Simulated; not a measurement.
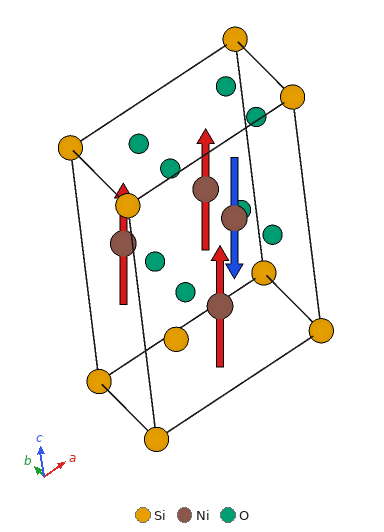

Crystal structure, spheres-only style, seen slightly off an axis. Thin lines show the simulation cell, with boundary atoms drawn in all their periodic places. Arrows are the site magnetic moments above 0.25 μB (those induced on non-metal atoms are left out); longer means larger, and red and blue are up and down (without spin-orbit coupling the axis itself is arbitrary).

This is one of several states within 2 meV/atom of each other for SiNi2O4. Computational set-up: DFT, PAW plane waves, PBE+U, wavefunction cutoff 420 eV, a 5×5×5 k-point grid, Fermi-Dirac smearing of 0.1 eV, U = 6.59 eV and J = 0.96 eV on Ni d, collinear spins.

### Which kind of magnetic order is this?

Ferrimagnetic (within this cell). Site moments: 3 Ni +1.7 μB and 1 Ni −1.7 μB. The net spin moment of the whole cell is 4.0 μB, including what lies between the atoms and on sites without an arrow.

Shown is a structure as deposited in the Crystallography Open Database, scaled to 104.9 % of the listed volume, as it stood before any relaxation. It went into a calculation with the program.

The run behind this (14 atoms in its input) took 64 s of wall time on 2 threads (processor not recorded). The program was a development build.
